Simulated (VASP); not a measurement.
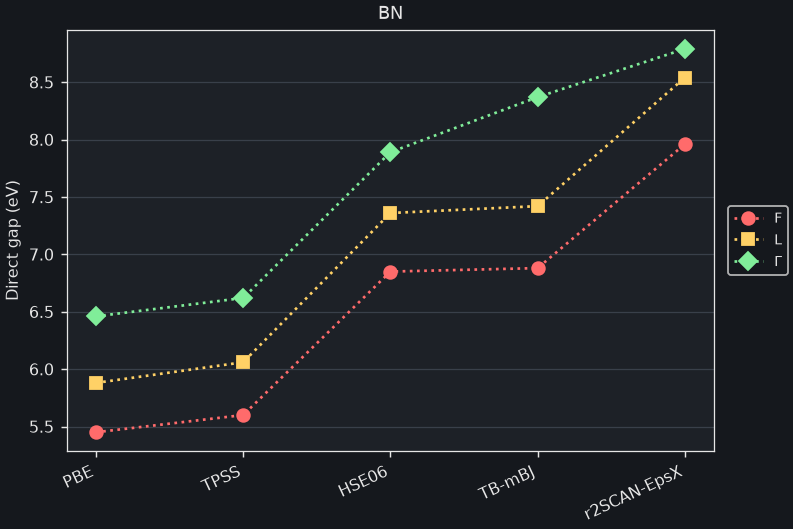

Direct gap at each named k point, by several methods on one cell of BN, space group R3m (No. 160), 2 atoms in the primitive cell; a = 2.502 Å, c = 10.119 Å (hexagonal axes). All runs are without spin-orbit coupling and carry no moments. In reduced coordinates of the cell that was run, F is (0.5, 0.5, 0) and L is (0.5, 0, 0). The cell is at 4 GPa in PBE. The smallest gap is indirect or lies off these points.

| method | program | F (eV) | L (eV) | Γ (eV) |
| --- | --- | --- | --- | --- |
| PBE | VASP | 5.45 | 5.88 | 6.46 |
| TPSS | VASP | 5.60 | 6.06 | 6.62 |
| HSE06 | VASP | 6.85 | 7.36 | 7.89 |
| TB-mBJ | VASP | 6.88 | 7.42 | 8.37 |
| r2SCAN-EpsX | VASP | 7.96 | 8.54 | 8.79 |

Question: Estimate the G0W0@PBE values. It was run as: PBE, VASP PAW PBE potentials, release 64 (N_GW, B_GW), 6×6×6 k mesh, 450 eV cutoff, Gaussian smearing of 0.01 eV (VASP 6.6.1), G0W0 with cutoff of the response function 100 eV, frequency points 48, empty bands 41 and GW iterations 1.

Answer: It starts from PBE, whose row gives 5.45 eV at F. G0W0@PBE gives 7.14 eV at F, 7.63 eV at L and 7.55 eV at Γ, which is +1.69 eV from PBE at F.

Question: Does G0W0@PBE open these direct gaps by one amount over PBE?

Answer: The shifts are +1.69 eV at F, +1.75 eV at L and +1.09 eV at Γ, and at points that aren't plotted +2.03 eV (Z): over the named points that both runs hold, a spread of 0.94 eV on a mean of 1.64 eV, so one shift doesn't describe them.

Question: How do the methods rank at F?

Answer: From low to high: PBE 5.45, TPSS 5.60, HSE06 6.85, TB-mBJ 6.88, G0W0@PBE 7.14, r2SCAN-EpsX 7.96 eV. Too close to rank are HSE06 against TB-mBJ (different meshes).

Settings. PBE: VASP PAW PBE potentials, release 54 (N, B), 12×12×12 k mesh, 520 eV cutoff, Gaussian smearing of 0.05 eV (VASP 6.6.1). TPSS: VASP PAW PBE potentials, release 64 (N, B), 12×12×12 k mesh, 520 eV cutoff, Fermi-Dirac smearing of 0.05 eV (VASP 6.6.1). HSE06: VASP PAW PBE potentials, release 64 (N, B), 6×6×6 k mesh, 520 eV cutoff, Fermi-Dirac smearing of 0.05 eV (VASP 6.6.1). TB-mBJ: VASP PAW PBE potentials, release 64 (N, B), 12×12×12 k mesh, 520 eV cutoff, Fermi-Dirac smearing of 0.05 eV (VASP 6.6.1). r2SCAN-EpsX: a hybrid whose share of exact exchange is set to 1/ε∞, VASP PAW PBE potentials, release 64 (N, B), 6×6×6 k mesh, 520 eV cutoff, Fermi-Dirac smearing of 0.05 eV (VASP 6.6.1).

These are six of the 33 methods that were run on this cell. The usual form of BN is layered hexagonal. TPSS, HSE06, TB-mBJ and r2SCAN-EpsX: the PAW data sets were made with another functional. LDA, GGA and most meta-GGA functionals understate gaps. HSE06 and r2SCAN-EpsX: the k mesh is coarse, so the values aren't converged, least of all with exact exchange. TB-mBJ: this is a model potential built to give gaps, with no total energy. G0W0@PBE: the k mesh is coarse, so the values aren't converged. G0W0@PBE: bands, screening cutoff and mesh are small and nothing is extrapolated, so the quasiparticle values aren't converged. Over all k points computed the smallest gap is 4.28 eV in PBE, 4.36 eV in TPSS, 5.53 eV in HSE06, 5.85 eV in TB-mBJ, 5.77 eV in G0W0@PBE and 6.68 eV in r2SCAN-EpsX. In reduced coordinates of the cell that was run, Z is (0.5, 0.5, 0.5). The GW values are at finite bands, cutoffs and mesh, short of the basis limit.

Time and hardware: 6 timed runs behind this (inputs of 2 atoms) took 30 s to 26 min of wall time each (median 2.9 min), on one MPI rank of various AMD EPYC and Intel Xeon processors. Among them: PBE single point, 30 s; TB-mBJ band structure, 2.1 min; TPSS band structure, 3.7 min; HSE06 band structure, 15 min; r2SCAN-EpsX band structure, 26 min. Launch command: `mpirun -np 1 vasp_std > vasp.out`. The times give a sense of scale, and aren't a controlled comparison. The hosts were shared, so the times are rough.
